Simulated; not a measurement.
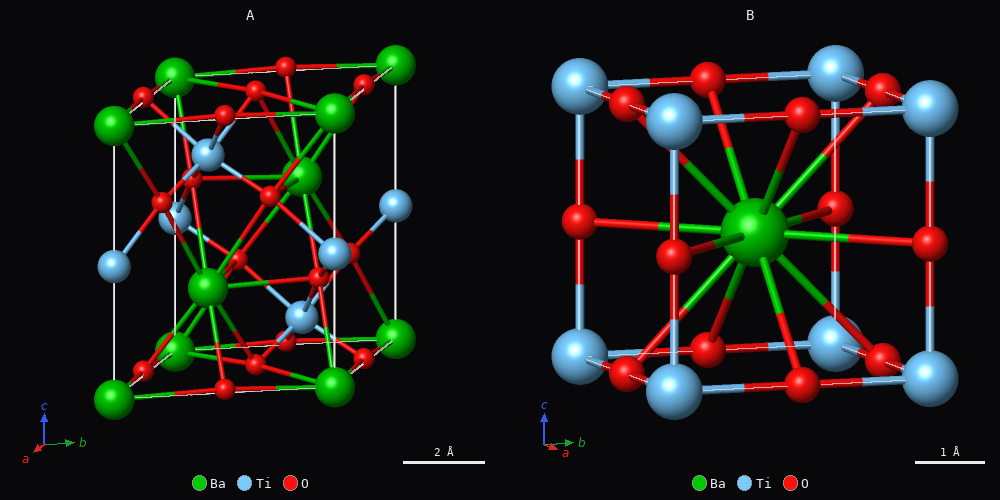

Two structures of BaTiO₃, each relaxed (cell and atoms) at zero pressure; conventional cells in solid outline, small ones repeated, each panel with its own scale. Alike in all runs: unnamed code; functional r2SCAN; potentials built-in PAW; cutoff 500 eV; occupations fermi-dirac, width 0.05 eV; no spin polarisation; no spin-orbit coupling. The k meshes have like spacings.

Question: Name the structure in each panel.

Answer: A: 15 atoms a cell on a rhombohedral (trigonal R) lattice, R3m; B: cubic perovskite, Pm-3m.

Question: Rank them by energy, lowest first.

Answer: A, then B (+9 meV/atom), static energies at zero smearing.

Question: Collect the results in a table.

Answer:
| panel | space group | E − E(lowest) (meV/atom) | volume (Å³/atom) | gap (eV) |
| --- | --- | --- | --- | --- |
| A | R3m | 0 | 13.0 | 2.93 |
| B | Pm-3m | 9 | 12.7 | 2.24 |

The starts are database entries or structure types tried for this composition, and the most stable form need not be among them. Approximate functionals can misorder forms that lie within a few tens of meV/atom, as they do the rutile and anatase forms of TiO₂. Gaps are the least found on the k-mesh, which misses some points of high symmetry; where the band edges lie there, the true gap is smaller, at times by an eV.

Caveat: the plane-wave basis is chosen anew once the cell has moved, so the energies of steps on either side of that aren't comparable; semilocal functionals give gaps below the measured ones.

Timing: of two timed runs behind this (r2SCAN cell relaxation; inputs of 5 atoms), the shorter needed 10 s of wall time and the longer 75 s, on 2 threads of Arm Neoverse V1 or Arm Neoverse V2. Launch command: `dft run input.yaml --threads 2 --pin off --max-ram 5632MiB --backend cpu --events-out ev --progress --plain --runs-dir out`. The hosts were shared, and the program was a development build.
